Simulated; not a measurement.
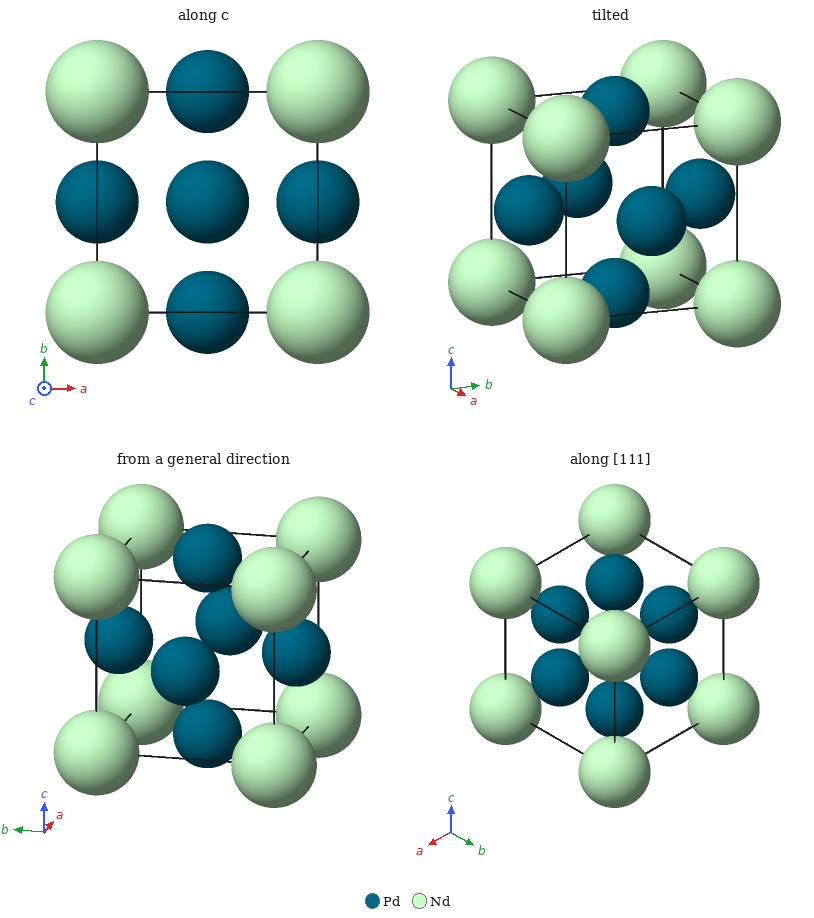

Shown here is a spheres-only view of the crystal, taken along the c axis, slightly off an axis, from a general direction and along [111]. The frame is the conventional unit cell; atoms at its boundary are shown with their periodic copies.

Unit-cell dimensions: a = 4.07 Å, b = 4.07 Å, c = 4.07 Å, α = 90.00°, β = 90.00°, γ = 90.00°.

### Determine the stoichiometry.

NdPd₃. The cell holds 1 Nd, 3 Pd, counting shared atoms by their share.

### Give the space group.

Pm-3m (No. 221), with Pd on 3c and Nd on 1a.

### What is the name of this structure type?

Cu₃Au (L1₂) type.

What is drawn is a structure as deposited in the Crystallography Open Database, scaled to 96.7 % of the listed volume; it hasn't been relaxed. The program was used for an electronic-structure calculation on it.

At this level of theory the cell isn't at rest (compressed, at 14 GPa), so its distances can differ from those at equilibrium, the more so the softer the solid.

Cost: the run behind this (4 atoms in its input) took 3.3 min of wall time on one thread (processor not recorded). The program was a development build.
